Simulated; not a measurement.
## Electronic structure of BN in real space

```
CELL_PARAMETERS angstrom
3.58055 0.00000 0.00000
0.00000 0.00000 -3.58055
0.00000 3.58055 0.00000
ATOMIC_POSITIONS crystal
B 0.50000 0.50000 0.00000
B 0.00000 0.50000 0.50000
B 0.00000 0.00000 0.00000
B 0.50000 0.00000 0.50000
N 0.75000 0.75000 0.25000
N 0.25000 0.75000 0.75000
N 0.25000 0.25000 0.25000
N 0.75000 0.25000 0.75000
```

Space group F-43m; a cell that goes back to a database of computed crystals (as listed there, or changed since), not necessarily the ambient phase.

All numbers below come from an electronic-structure code, DFT LDA, scalar-relativistic, plane waves, PAW.

The density is the valence pseudo-density of a PAW calculation; it isn't the true density close to the nuclei.

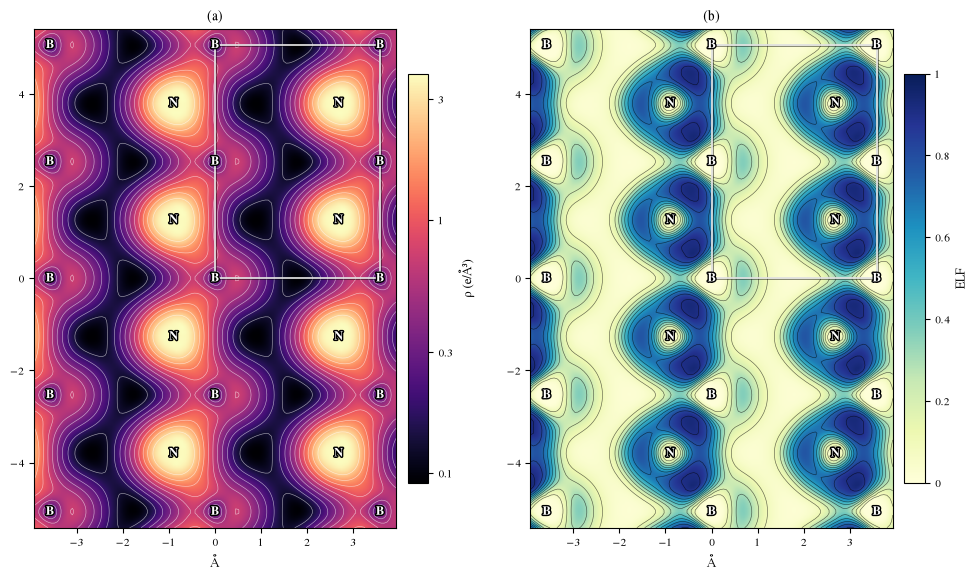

Figure 1. (a) valence charge density (pseudo); (b) ELF on the (011) plane of the conventional cell.

Interpret the plot.

The section cuts through B and N sites.
B–N (1.55 Å): the density is about 1.5 e/Å³ at the midpoint; the ELF peaks at about 0.95 between the atoms: a shared but strongly polarised pair.
Between the atoms the lowest density in this plane is 0.09 e/Å³.

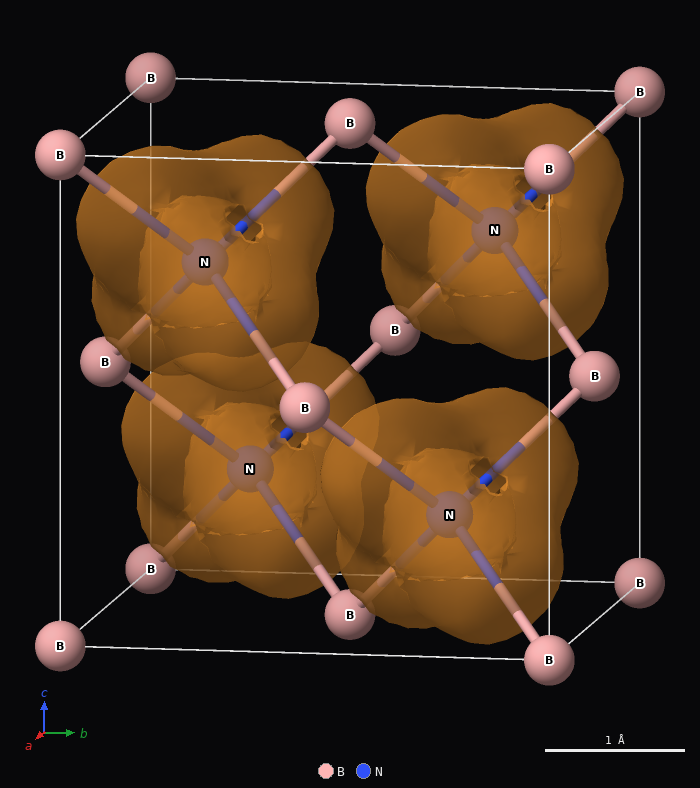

Figure 2. Isosurface of the electron localisation function at 0.7 (orange), seen slightly off an axis. Only the valence region is drawn (cores and ρ < 0.01 e/Å³ removed). Sticks mark near contacts.

What do the ELF domains correspond to?

The surface consists of four regions on N in which the atom's valence shell and bonds are merged, counted in one cell of 8 atoms. Any copies at cell faces, edges or corners count once.

Does the calculation make it a metal, or give it a gap?

It is gapped, with a Kohn–Sham gap of 4.4 eV on the k-point mesh, an upper bound to the gap of this method.

A run of the LDA cell relaxation behind this (2 atoms in its input) took 4.2 s of wall time on one thread of Arm Neoverse N1, with a peak memory of 0.25 GiB. The command was `dft run input.yaml --threads 1 --pin off --max-ram 1228MiB --backend cpu --events-out ev --progress --plain --runs-dir out`. The host was shared, and the program was a development build.
